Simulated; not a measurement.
A periodic structure is given below.

```xyz
3
Lattice="3.1452 0.0000 0.0000 -1.5726 2.7239 0.0000 0.0000 0.0000 7.4754" Properties=species:S:1:pos:R:3 pbc="T T T"
Li    0.0000    0.0000    0.0000
Li    1.5726    0.9080    2.4918
Li    0.0000    1.8159    4.9836
```

### Characterise the structure given above.

The element is lithium. The symmetry is that of R-3m (No. 166), on a rhombohedral (trigonal R) lattice. The cell holds three atoms.

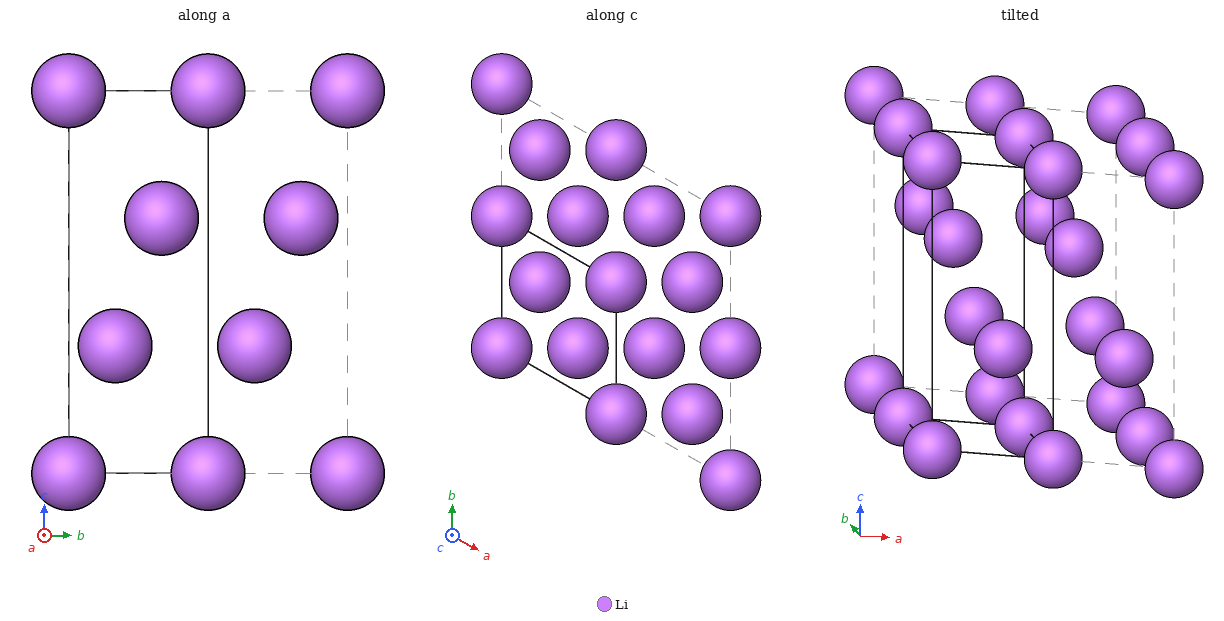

We look at a spheres-only model of the crystal along the a axis, along the c axis and slightly off an axis. Shown are 2×2×1 repeats of the conventional unit cell, one of them outlined in solid lines.

The model was built from a structure as deposited in the Crystallography Open Database. The cell was then strained or its atoms displaced on purpose. It was run through an electronic-structure code as a DFT input.

Run time: the run behind this took 3.9 s (wall time) on one thread of Arm Neoverse V2, with a peak memory of 0.22 GiB. The host was shared with other jobs. The program was a development build.
